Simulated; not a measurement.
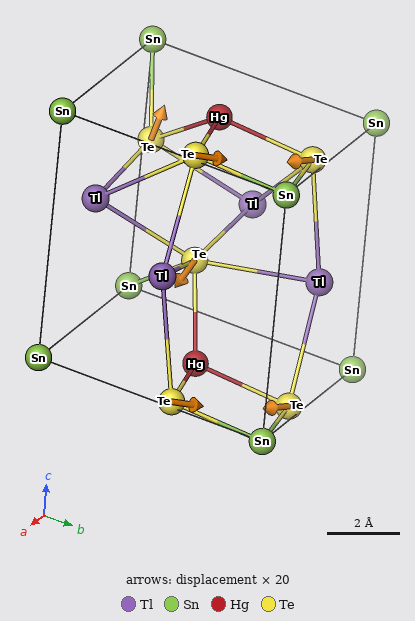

A relaxation of a crystal of Tl2SnHgTe4 (built on the measured structure type). The starting structure is drawn; orange arrows show the displacements (the part carried along by the change of the cell is left out), 20 times their true length.

Style: ball-and-stick. Shown: the cell of the calculation, slightly off an axis.

The calculation used an electronic-structure code, DFT, r2SCAN+rVV10, plane waves, PAW.

The input:
```yaml
crystal:
  lattice:
    - [-4.2084845956, 4.2084845956, 3.5825225726]
    - [4.2084845956, -4.2084845956, 3.5825225726]
    - [4.2084845956, 4.2084845956, -3.5825225726]
  atoms:
    - { symbol: Tl, position: [0.5, 0.0, 0.5] }
    - { symbol: Tl, position: [0.0, 0.5, 0.5] }
    - { symbol: Sn, position: [0.0, 0.0, 0.0] }
    - { symbol: Hg, position: [0.5, 0.5, 0.0] }
    - { symbol: Te, position: [0.427073693, 0.427073693, 0.3728661754] }
    - { symbol: Te, position: [0.572926307, 0.9457924824, 0.0] }
    - { symbol: Te, position: [0.0542075176, 0.0542075176, 0.6271338246] }
    - { symbol: Te, position: [0.9457924824, 0.572926307, 0.0] }
kpoints:
  mp_grid: { grid: [4, 4, 4] }
hamiltonian:
  xc: r2scan
  dispersion: rvv10
scf:
  occupations: { method: fermi_dirac, width: 0.02 }
relax:
  f_tol: 0.005
  cell: {}
```

Q: Atoms of which element are displaced furthest, and by how much?

A: Tellurium: up to 0.056 Å, against 0.000 Å for thallium.

Q: What happened in the run?

A: Over 3 accepted moves (4 points after the start) the energy falls by 3.9 meV per atom. The largest force component goes from 0.17 to 0.00093 eV/Å. The pressure goes from 0.22 to 0.01 GPa. At 1 point the geometry stayed and the basis and grid were re-selected for the new cell (energy shift of 0.1 meV per atom at most each time). The largest moves relative to the cell, 0.056 Å, are those of Te5, Te6, Te7 and Te8. Te8 goes along [−1 2 0]. Tl and Sn and Hg stay in place. The volume changes by +2.6 %, with a = b = c 6.947 → 7.007 Å (+0.9 %). Near-neighbour distances that change, for instance: Tl1–Te5 3.589 → 3.637 Å, Tl1–Te5 (another image) 3.522 → 3.560 Å, Sn3–Te5 2.810 → 2.786 Å, Hg4–Te5 2.895 → 2.882 Å. The space group stays I-42m (No. 121).
